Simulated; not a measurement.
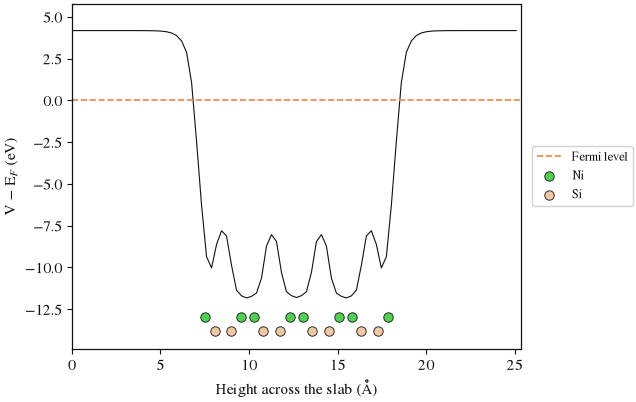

Plane-averaged electrostatic potential energy of an electron across the slab; circles at the bottom mark the heights of the atoms. System: a (001) slab cut from SiNi (Pnma), unrelaxed, ended by Ni planes, 16 atoms in the cell. Level of theory: DFT PBEsol, scalar-relativistic, plane waves, PAW, no spin polarisation, 10×7×1 k mesh, 420 eV cutoff, Gaussian smearing of 0.1 eV.

The work function is 4.17 eV, the same on both faces. The two vacuum levels agree, so the slab has no net dipole along its normal. The outermost atoms are 10.4 Å apart, which leaves 15.0 Å of vacuum in a cell 25.4 Å high.

The run has no spin polarisation, so a magnetic state may lie lower. The atoms aren't at rest in this cell (largest force 1.5 eV/Å), so the relaxed material can differ.

Run time: the PBEsol single point behind this (16 atoms in its input) took 49 s (wall time) on 2 threads of Intel Xeon 6975P-C (Granite Rapids), with a peak memory of 1.3 GiB. The host was shared, so the time is rough. The program was a development build.
